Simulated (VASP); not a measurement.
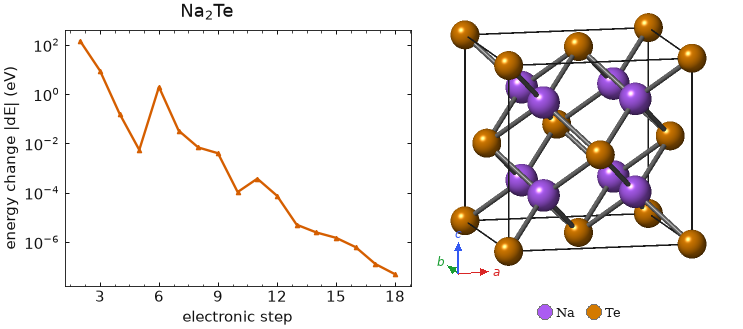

Beside the plot: the structure in its conventional cell.

The plot shows the electronic steps of a calculation: energy change |dE|.

The run: Na₂Te (Fm-3m, 3 atoms in the cell; hydrostatic strain +3.8%), by VASP 6.6.1, DFT, r2SCAN, plane waves, PAW; cutoff 520 eV, 6×6×6 k-mesh, Gaussian smearing of 0.01 eV.

**Was self-consistency reached?**

The run converged; it took 18 steps. The energy change falls unevenly and jumps up by a factor of two or more twice on the way down, most sharply at step 6 (by a factor of about 400). The jump at step 6 comes where the charge density, held fixed for the first 5 steps, starts to be updated.

**Read the energy change at the first and at the last step drawn.**

It starts near 100 and ends near 5 × 10⁻⁸ eV.

The r2SCAN single point behind this (3 atoms in its input) took 94 s of wall time on one MPI rank of Intel Xeon Platinum 8488C. The command was `mpirun -np 1 vasp_std`. The host was shared, so the time is rough.
